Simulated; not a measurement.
Take the following structure.

```cif
data_structure
_symmetry_space_group_name_H-M 'P -6 m 2'
_symmetry_Int_Tables_number 187
_cell_length_a 2.8785
_cell_length_b 2.8785
_cell_length_c 2.8246
_cell_angle_alpha 90.000
_cell_angle_beta 90.000
_cell_angle_gamma 120.000
_cell_volume 20.27
loop_
_atom_site_label
_atom_site_type_symbol
_atom_site_symmetry_multiplicity
_atom_site_Wyckoff_symbol
_atom_site_fract_x
_atom_site_fract_y
_atom_site_fract_z
_atom_site_occupancy
Ta1 Ta 1 a 0.00000 0.00000 0.00000 1
N1 N 1 f 0.66667 0.33333 0.50000 1
```

> Describe what this structure looks like.

Formula: TaN. The lattice is primitive hexagonal and the space group P-6m2 (No. 187). Among the common structure types it is tungsten carbide (WC) type. Atoms per cell: 2 (1 Ta, 1 N). Each Ta atom is coordinated by eight Ta and six N (2.82 to 2.88 Å to Ta, 2.18 Å to N). Around each N lie six Ta in a trigonal prismatic arrangement at 2.18 Å. The bonds build a three-dimensional framework.

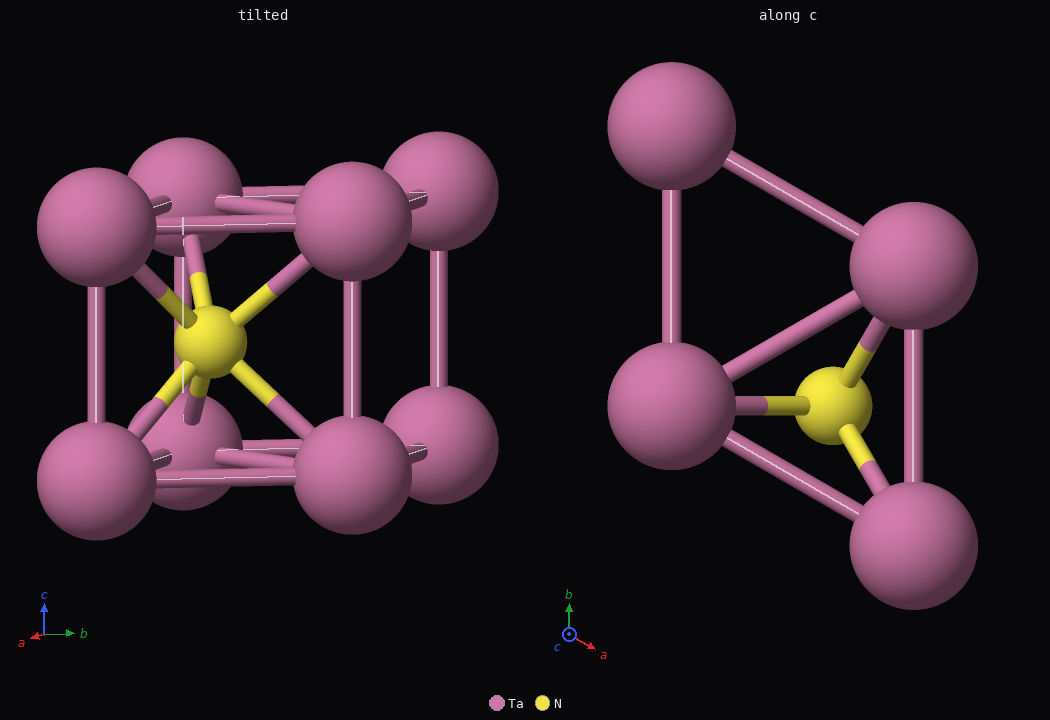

This ball-and-stick model is shown slightly off an axis and along the c axis. The lines enclose the conventional unit cell; boundary atoms appear with their images.

Provenance: a structure as deposited in the Crystallography Open Database. The cell was then strained or its atoms displaced on purpose. It went into a calculation with the program.

At this level of theory the cell isn't at rest (compressed, at 30 GPa), so its distances can differ from those at equilibrium, the more so the softer the solid.

Cost: a run of the calculation behind this (2 atoms in its input) took 52 s of wall time on one thread of Arm Neoverse V2, with a peak memory of 0.48 GiB. Command: `dft run input.yaml --threads 1 --pin off --max-ram 3072MiB --backend cpu --events-out ev --progress --plain --runs-dir out`. The host was shared with other jobs. The program was a development build.
